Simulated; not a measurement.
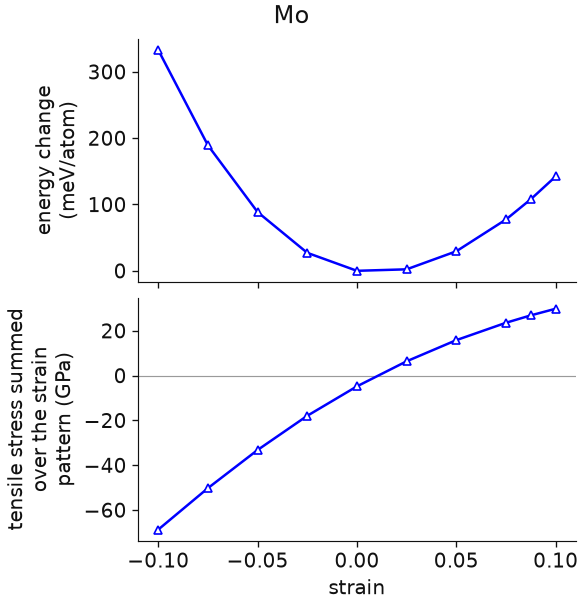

The picture above shows the energy change and tensile stress summed over the strain pattern against strain for Mo, space group Im-3m (No. 229).

Cell as given: a = 2.721 Å, b = 2.721 Å, c = 2.721 Å, α = 109.47°, β = 109.47°, γ = 109.47°; 1 atom.

How it was computed, with an electronic-structure code: homogeneous strain of a crystal along one Voigt pattern with engineering shear, fractional coordinates fixed, by plane-wave density functional theory with PAW datasets, free energies less that of the undisturbed cell; scalar-relativistic. Level: PBE, no spin polarisation.

```json
{"setting": "wave cutoff", "value": "420 eV"}
{"setting": "k mesh", "value": "22×22×22"}
{"setting": "occupations", "value": "Gaussian"}
{"setting": "smearing width", "value": "0.15 eV"}
{"setting": "k shift", "value": "(0, 0, 0) (mesh steps)"}
{"setting": "start", "value": "as given"}
{"setting": "strain pattern", "value": "(0, 0, 1, 0, 0, 0) (xx yy zz yz xz xy with engineering shear)"}
```

Tabulate the plotted points.

```csv
strain,energy change (meV/atom),tensile stress summed over the strain pattern (GPa)
-0.1000,333,-68.7
-0.0750,189,-50.2
-0.0500,89,-33.2
-0.0250,27,-17.9
0.0000,0,-4.8
0.0250,2,6.4
0.0500,29,15.8
0.0750,77,23.6
0.0875,108,26.9
0.1000,142,29.8
```

Note: reference crystal is not relaxed.

Run times: 9 of the runs behind this (PBE single point) took 1.7 to 9.5 s of wall time each (median 8.8 s), on one thread of AMD EPYC 9R45 (Zen 5) or Arm Neoverse V1. Launch command: `dft run input.yaml --threads 1 --pin off --max-ram 2560MiB --backend cpu --events-out ev --progress --plain --runs-dir out`. The hosts were shared with other jobs. The program was a development build.
